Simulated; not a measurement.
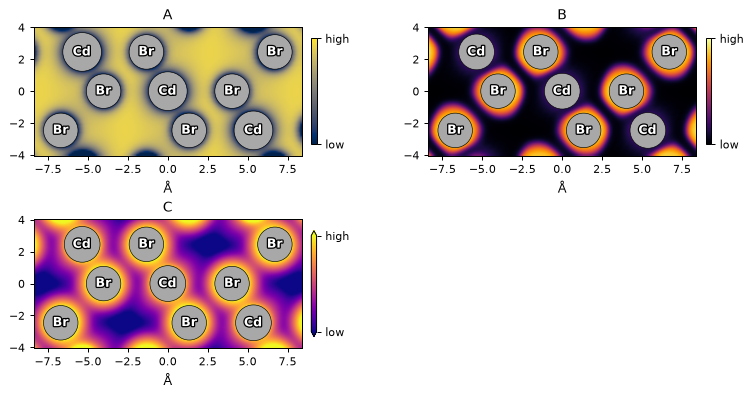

CdBr$_{2}$: 3 fields on the (110) plane of the conventional cell, with unlabelled colour scales. Grey discs cover the atomic cores.

Space group R-3m.

All numbers below come from DFT PBEsol, scalar-relativistic, plane waves, PAW.

### The panels show electron localisation function, electrostatic potential energy of an electron and valence pseudo-density in some order. Assign them.

Panel A: electrostatic potential energy of an electron (low next to the atoms, rising into the space between them). Panel B: electron localisation function. Panel C: valence pseudo-density. From the grid: Cd–Br (2.80 Å): ρ at the midpoint is about 0.28 e/Å³; the ELF is about 0.30 at the midpoint and 0.15 at its lowest between the atoms; no localised pair shows between them.

Time and hardware: the PBEsol single point behind this (3 atoms in its input) took 5 s of wall time on one thread of Arm Neoverse V1, with a peak memory of 0.37 GiB. The host was shared, so the time is rough. The program was a development build.
